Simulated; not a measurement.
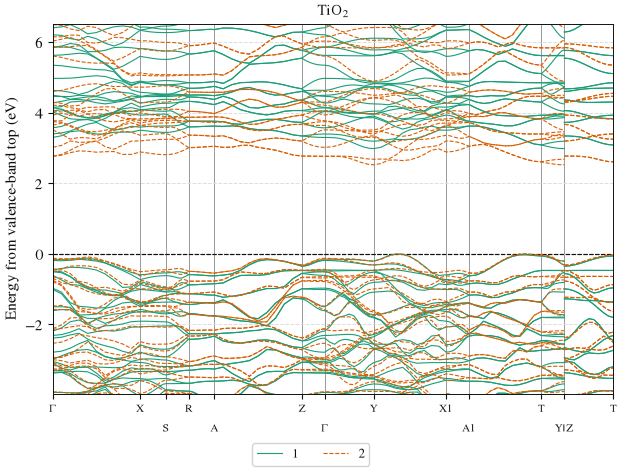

Band structures of TiO$_{2}$, space group Cmcm (No. 63), 12 atoms in the primitive cell (a = 5.02 Å, b = 5.02 Å, c = 10.24 Å, α = 90.00°, β = 90.00°, γ = 145.83°), by two methods on the same cell. Each is counted from its own valence-band top.

Which curve is which? The methods: PBEsol+U (6 eV), PBEsol.

1 is PBEsol+U (6 eV); 2 is PBEsol. PBEsol+U (6 eV) gives a gap of 2.99 eV along the path and PBEsol gives a gap of 2.53 eV along the path.

Settings. PBEsol+U (6 eV): Ti d U = 6 eV, built-in PAW, no spin polarisation, no spin-orbit coupling, 9×9×3 k mesh, 420 eV cutoff, Fermi-Dirac smearing of 0.05 eV. PBEsol: built-in PAW, no spin polarisation, no spin-orbit coupling, 9×9×3 k mesh, 420 eV cutoff, Fermi-Dirac smearing of 0.05 eV.

In reduced coordinates of the cell that was run, X is (0.274, 0.274, 0), S is (0, 0.5, 0), R is (0, 0.5, 0.5), A is (0.274, 0.274, 0.5), Z is (0, 0, 0.5), Y is (−0.5, 0.5, 0), X1 is (−0.274, 0.726, 0), A1 is (−0.274, 0.726, 0.5) and T is (−0.5, 0.5, 0.5). Bands are joined in order of energy. The cell is at −2 GPa in PBEsol+U (6 eV) and −7 GPa in PBEsol. The PAW data sets were made with another functional. The usual form of TiO2 is rutile or anatase. LDA, GGA and most meta-GGA functionals understate gaps.

Wall times with 12 atoms in the input: PBEsol band structure, 22 s; PBEsol+U band structure, 23 s. They ran on 4 threads of Arm Neoverse V1. Launch command: `dft run input.yaml --threads 4 --pin off --max-ram 11264MiB --backend cpu --events-out ev --progress --plain --runs-dir out`. The times give a sense of scale, and aren't a controlled comparison. The hosts were shared with other jobs. The program was a development build.
